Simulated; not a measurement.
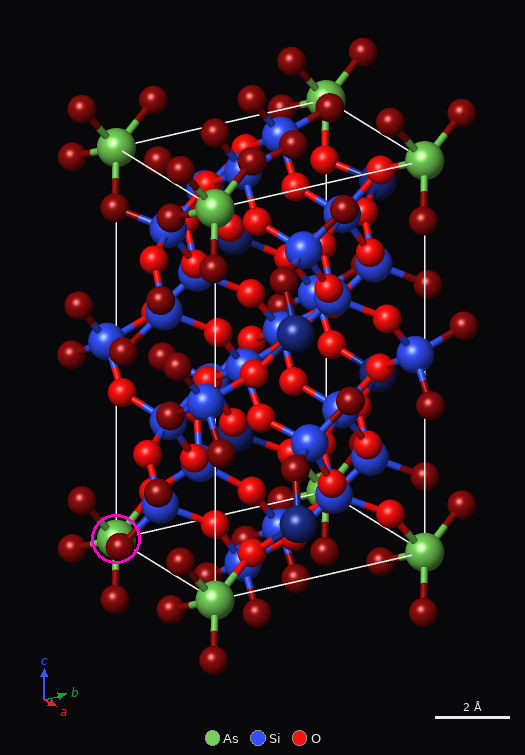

The crystal in a ball-and-stick representation, seen slightly off an axis. The simulation cell is drawn as a box. The first bonded neighbours in the surrounding cells are also shown, in fainter colours.

The box has a = 8.515 Å, b = 8.515 Å, c = 10.817 Å, α = 90.00°, β = 90.00°, γ = 120.00°.

The composition is Si₁₇AsO₃₆.

**Which atoms are bonded to Si?**

Four O in a distorted tetrahedral arrangement at about 1.6 Å.

**Describe the connectivity.**

The bonds build a three-dimensional framework.

Its origin is a measured structure from the Crystallography Open Database, repeated into a supercell with a point defect put in. The atoms were relaxed in a fixed cell with the program, DFT, PBE, plane-wave PAW, scalar-relativistic.

Timing: a run of the calculation behind this (54 atoms in its input) took 12 min on 4 threads of Intel Xeon Platinum 8488C (Sapphire Rapids), with a peak memory of 4.4 GiB. The host was shared, so the time is rough. The program was a development build.
